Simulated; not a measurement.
System: AlGaAs2 (slab).

Input file:

```
crystal:
  lattice:
    - [4.0106007641, 0.0, 0.0]
    - [-2.005300382, 3.4732821461, 0.0]
    - [0.0, 0.0, 29.2697541615]
  atoms:
    - { symbol: Ga, position: [0.3333333333, 0.6666666667, 0.1366598427] }
    - { symbol: As, position: [0.6666666667, 0.3333333333, 0.1649450296] }
    - { symbol: Al, position: [0.6666666667, 0.3333333333, 0.2487721165] }
    - { symbol: As, position: [0.0, 0.0, 0.276242523] }
    - { symbol: Ga, position: [0.0, 0.0, 0.362241119] }
    - { symbol: As, position: [0.3333333333, 0.6666666667, 0.3892978337] }
    - { symbol: Al, position: [0.3333333333, 0.6666666667, 0.475419795] }
    - { symbol: As, position: [0.6666666667, 0.3333333333, 0.5028998221] }
basis:
  ecutwfc: 420
kpoints:
  mp_grid: { grid: [9, 9, 1] }
hamiltonian:
  xc: pbe
  pseudopotentials: { kind: paw, paw: { folder: soft_1 } }
  dispersion: d3bj
scf:
  occupations: { method: gaussian, width: 0.05 }
output:
  forces: true
  eigenvalues: true
  write_density: true
  write_potential: true
  elf: true
  volumetric_format: npy
efield:
  axis: 3
  dipole_correction: true
  ramp_width: 0.04
```

Run with:

```sh
dft run input.yaml --threads 1 --pin off --max-ram 3072MiB --backend cpu --events-out ev --progress --plain --runs-dir out
```

Not relaxed (largest force component 0.6 eV/Å); PAW files of the earlier set (soft_1).

Computed with an electronic-structure code, DFT PBE+D3(BJ), scalar-relativistic, plane waves, PAW.

**Predict the valence pseudo-density and electron localisation function between the atoms.**

Al–As (2.52 Å): ρ at the midpoint is about 0.42 e/Å³; the ELF peaks at about 0.90 between the atoms.

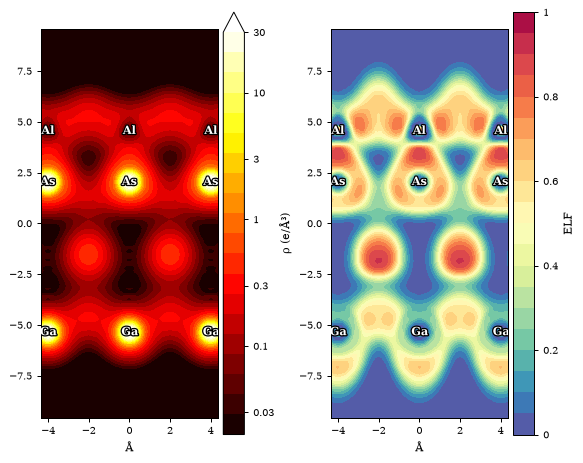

Computed valence pseudo-density and electron localisation function on the (010) plane of the calculation cell, a cut from vacuum to vacuum, in this order. 

In a PAW calculation such maps are meaningful between the atoms, not at the nuclei.

A run of the PBE+D3(BJ) single point behind this (8 atoms in its input) took 2.4 min on one thread of Arm Neoverse N1, with a peak memory of 0.61 GiB. The host was shared, and the program was a development build.
